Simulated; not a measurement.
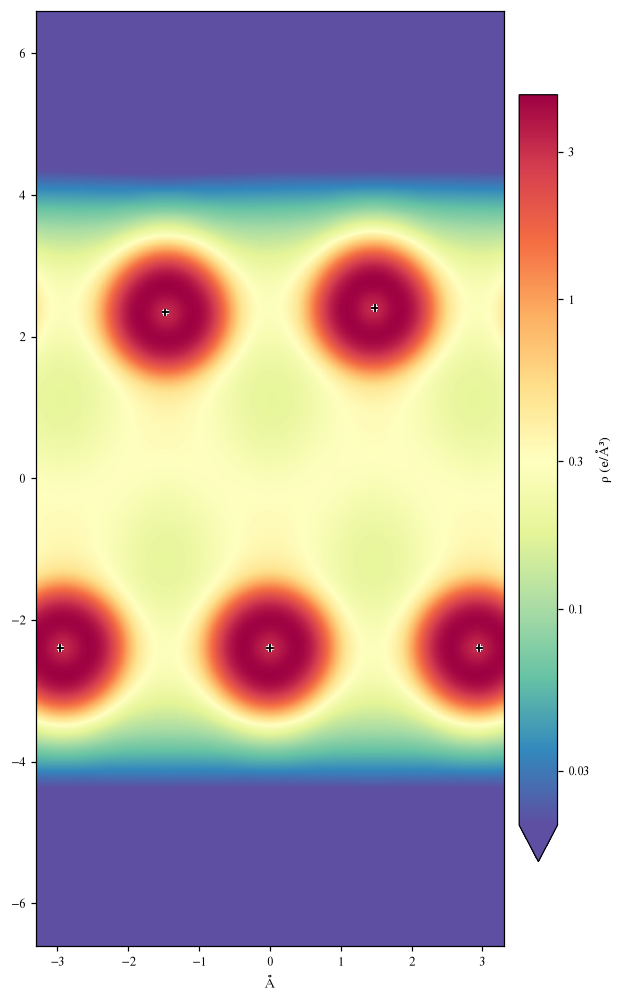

The valence pseudo-density on a plane through atoms (crosses mark nuclei in the plane).

Level of theory: DFT PBE+D3(BJ), scalar-relativistic, plane waves, PAW.

Candidates:
A. PtSe$_{2}$ (slab), a = 3.71 Å, b = 3.71 Å, c = 32.00 Å, α = 90.00°, β = 90.00°, γ = 120.00°. 
B. Ta (slab), a = 5.91 Å, b = 5.91 Å, c = 24.58 Å, α = 90.00°, β = 90.00°, γ = 120.00°. Not relaxed (largest force component 0.5 eV/Å).

Question: Which system is this?

Answer: Candidate B: Ta on the (11̄0) plane of the calculation cell, a cut from vacuum to vacuum, which holds Ta. Ta–Ta (2.96 Å): ρ is about 0.28 e/Å³ halfway.

Run times: of two timed runs behind this (inputs of 3 to 12 atoms), the shorter took 16 s of wall time and the longer 17 s, on 2 to 4 threads of Arm Neoverse V2. The hosts were shared with other jobs. The program was a development build.
